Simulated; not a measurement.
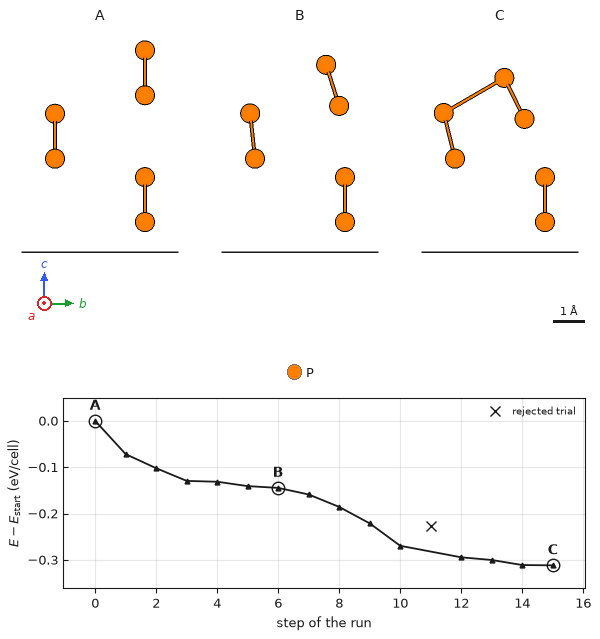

Frames of a constrained relaxation of a slab of composition P (cut from the Cmce phase), marked on the history of the run. A ball-and-stick model of the 2 × 1 repeat of the cell, outlined in the plane, without the vacuum, seen along the a axis.

Case: clean slab, lower half held. The slab is the (0 0 1) face of P. 3 atoms are held fixed.

These are results of an electronic-structure code, DFT PBEsol, scalar-relativistic, plane waves, PAW, not measurements.

The input:
```yaml
crystal:
  lattice:
    - [3.3174142224, 0.0, 0.0]
    - [-1.6587071112, 5.145356032, 0.0]
    - [0.0, 0.0, 22.684028822]
  atoms:
    - { symbol: P, position: [0.8947174896, 0.7894349792, 0.3747129783] }
    - { symbol: P, position: [0.3947174896, 0.7894349792, 0.440259368] }
    - { symbol: P, position: [0.6052825104, 0.2105650208, 0.4672268052] }
    - { symbol: P, position: [0.1052825104, 0.2105650208, 0.5327731948] }
    - { symbol: P, position: [0.8947174896, 0.7894349792, 0.559740632] }
    - { symbol: P, position: [0.3947174896, 0.7894349792, 0.6252870217] }
basis:
  ecutwfc: 420
kpoints:
  mp_grid: { grid: [9, 6, 1] }
hamiltonian:
  xc: pbesol
scf:
  occupations: { method: gaussian, width: 0.1 }
output:
  forces: true
  eigenvalues: true
  write_density: true
  write_potential: true
  elf: true
  volumetric_format: npy
relax:
  adjacent_minimum: "off"
  f_tol: 0.03
  max_steps: 70
  constraints: [{ sites: [0, 1, 2] }]
efield:
  axis: 3
  dipole_correction: true
  ramp_width: 0.04
```

Launched with:
```bash
dft run input.yaml --threads 1 --pin off --max-ram 2560MiB --backend cpu --events-out ev --progress --plain --runs-dir out
```

Q: What happens along the run?

A: The largest move is that of P6, 1.63 Å at 56° to the normal (−c side). The cell stays as it was. Among the contacts that change: P4–P6 3.644 → 2.317 Å, P3–P5 3.644 → 2.651 Å, P2–P5 3.178 → 2.630 Å, P4–P5 2.252 → 2.479 Å. Among the angles between lasting bonds that change: P2–P3–P4 100.4° → 91.3°, P4–P5–P6 100.4° → 104.5°, P3–P4–P5 100.4° → 96.4°. After 14 accepted moves (15 points after the start) the energy has fallen by 0.312 eV per cell of the calculation. The largest force component left free by the constraints goes from 1.1 to 0.022 eV/Å. The line search rejected the trial step at point 11 of the run, counted from 0. From step 0 to 6: P6 moves most (0.79 Å), energy −0.145 eV per cell of the calculation. From step 6 to 15: P6 moves most (0.84 Å), energy −0.167 eV per cell of the calculation.

A run of the PBEsol relaxation behind this (6 atoms in its input) took 13 min on one thread of Arm Neoverse N1, with a peak memory of 0.64 GiB. The host was shared, and the program was a development build.
